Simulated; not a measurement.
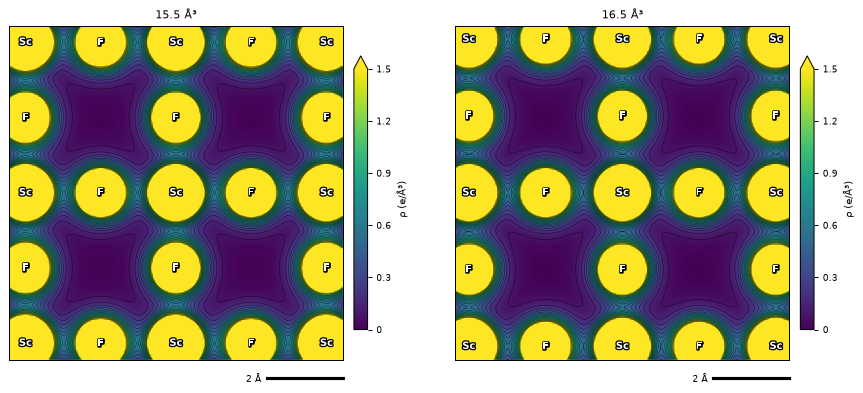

ScF3. The valence charge density (pseudo) of cells scaled evenly to different volumes (given per atom above each panel), on the (001) plane of each (indices in the axes of the cell below), at one length scale and on one colour scale.

Method: Kohn-Sham DFT of a periodic cell, RPBE with D4, built-in PAW.

Core electrons are frozen (PAW), and the valence fields are smoothed inside the atomic spheres.

The largest cell:

```
CELL_PARAMETERS angstrom
4.03902 0.00000 0.00000
0.00000 4.03902 0.00000
0.00000 0.00000 4.03902
ATOMIC_POSITIONS crystal
Sc 0.00000 0.00000 0.00000
F 0.00000 0.00000 0.50000
F 0.00000 0.50000 0.00000
F 0.50000 0.00000 0.00000
```

| volume (Å³/atom) | Sc–F contact in the plane (Å) | ρ at its midpoint (e/Å³) | pressure (GPa) | gap on the mesh (eV) | 
| --- | --- | --- | --- | --- |
| 15.50 | 1.979 | 0.592 | 8.9 | 6.66 | 
| 15.83 | 1.993 | ? | ? | ? | 
| 16.47 | 2.020 | 0.527 | 2.3 | 6.33 | 

Estimate the missing row, and compare with the calculation.

Answer. Over the known rows ln ρ falls by 2.84 per Å of Sc–F distance (the line through the two), which gives 0.569 e/Å³ at 1.993 Å; the calculation gives 0.569 e/Å³. For the pressure, a straight line in volume between the neighbouring rows gives 6.7 GPa; the calculation gives 6.4. For the gap on the mesh, a straight line in volume between the neighbouring rows gives 6.55 eV; the calculation gives 6.55.

Timing: 3 timed runs behind this (RPBE+D4 single point; inputs of 4 atoms) needed 1.4 s of wall time each, on 2 threads of Arm Neoverse V1. Launch command: `dft run input.yaml --threads 2 --pin off --max-ram 5120MiB --backend cpu --events-out ev --progress --plain --runs-dir out`. The hosts were shared, so the times are rough. The program was a development build.
